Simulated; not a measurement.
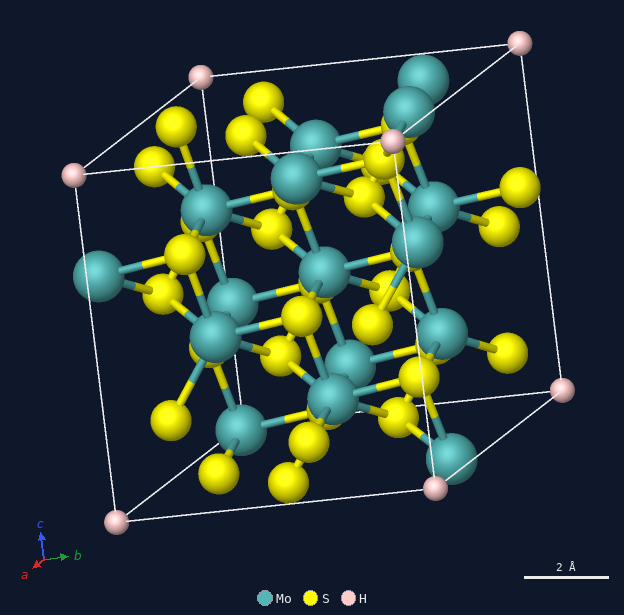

Drawn in the ball-and-stick manner and seen slightly off an axis. The lines enclose the simulation cell; boundary atoms appear with their images. Cell: a = 9.965 Å, b = 9.965 Å, c = 9.965 Å, α = 70.38°, β = 70.38°, γ = 70.38°.

- Formula: Mo$_{13}$HS$_{26}$.
- Space group: P1, with no symmetry beyond the lattice.
- Cell content 13 Mo, 1 H, 26 S; Z = 1.
- The Mo atoms are each bonded to six S in a trigonal prismatic arrangement at about 2.4 Å. H bonds to one S at about 1.4 Å. Some metal-metal contacts may not be counted.
- The contacts within bonding distance build Mo13HS26 layers parallel to (111).

The structure was taken from a structure listed in the Materials Project, repeated into a supercell with a point defect put in. The atoms were relaxed in a fixed cell with DFT PBE, scalar-relativistic, plane waves, PAW.

Run time: the PBE relaxation behind this (40 atoms in its input) took 90 s (wall time) on 4 threads of AMD EPYC 9R45 (Zen 5), with a peak memory of 3.4 GiB. The host was shared with other jobs. The program was a development build.
